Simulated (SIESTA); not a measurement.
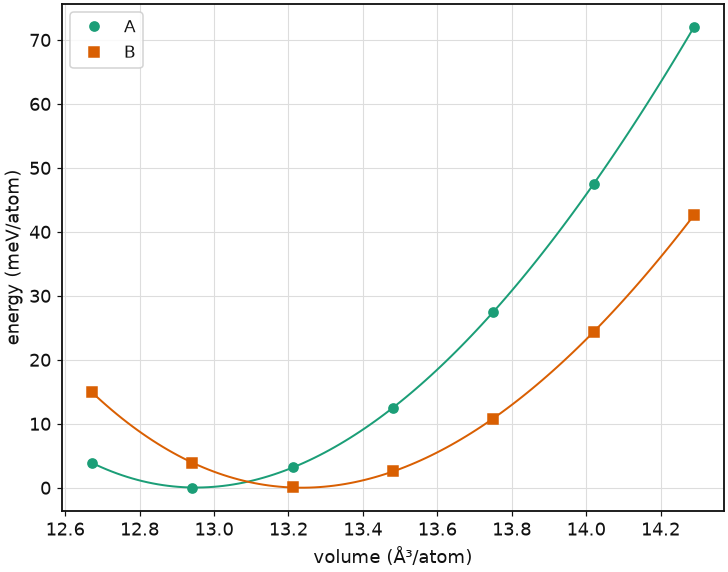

The figure compares two calculations of the energy against volume, each curve from its own zero. The first is for SrNbO₃, space group Pm-3m (No. 221).

The cell holds 5 atoms.

Computed with SIESTA 5.4.2: DFT in numerical atomic orbitals with pseudopotentials, no spin polarisation; energies at scaled volumes of the given cell, shape and fractions fixed, counted from the fit's minimum, third-order Birch-Murnaghan fit. Level: PBEsol.

- k mesh: 7×7×7
- occupations: Fermi–Dirac
- smearing width: 0.05 eV
- potentials: PseudoDojo 0.4 standard, converted to PSML, two zetas on semicore shells
- program settings: basis DZP, mesh cutoff 800 Ry

In the second, the level changes from PBEsol to LDA. The second calculation uses k mesh 5×5×5.

Which of A and B is the second calculation, and what did the change do?

Answer. A. The equilibrium volume falls from 13.24 to 12.95 Å³/atom (−2.2 %) and the bulk modulus rises from 185 to 198 GPa (+7.0 %).

For both, limits of the calculation: mulliken charges of long orbitals.

V0 and the bulk modulus come from third-order Birch–Murnaghan fits.

Time and hardware: 16 timed runs behind this (inputs of 5 atoms) took 1.9 to 32 min of wall time each (median 4.1 min), on one thread of Arm Neoverse V1 or Intel Xeon at 2.5 GHz (Skylake/Cascade Lake). Among them: PBEsol single point (7 runs), 1.9 to 2.3 min each; LDA equation of state, 32 min. This isn't a like-for-like benchmark. The hosts were shared with other jobs.
